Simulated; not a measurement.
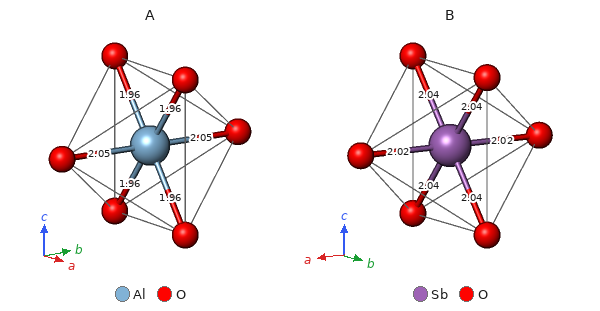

Sites of one shape (octahedron) in AlSbO₄, Cmmm. Shape measures S are computed against regular polyhedra or, for capped shapes, the nearer of the equal-edge and equal-bond forms. Source: the end point of a relaxation at fixed volume with DFT PBE, scalar-relativistic, plane waves, PAW.

Question: Rank the polyhedra from the most regular to the most distorted, by the shape measure S.

Answer: B (SbO6, S = 0.32, bonds 2.02 to 2.04 Å), A (AlO6, S = 0.95, bonds 1.96 to 2.05 Å).

Time and hardware: the PBE fixed-volume relaxation behind this (6 atoms in its input) took 60 s of wall time on one thread of Arm Neoverse V2. The host was shared, so the time is rough. The program was a development build.
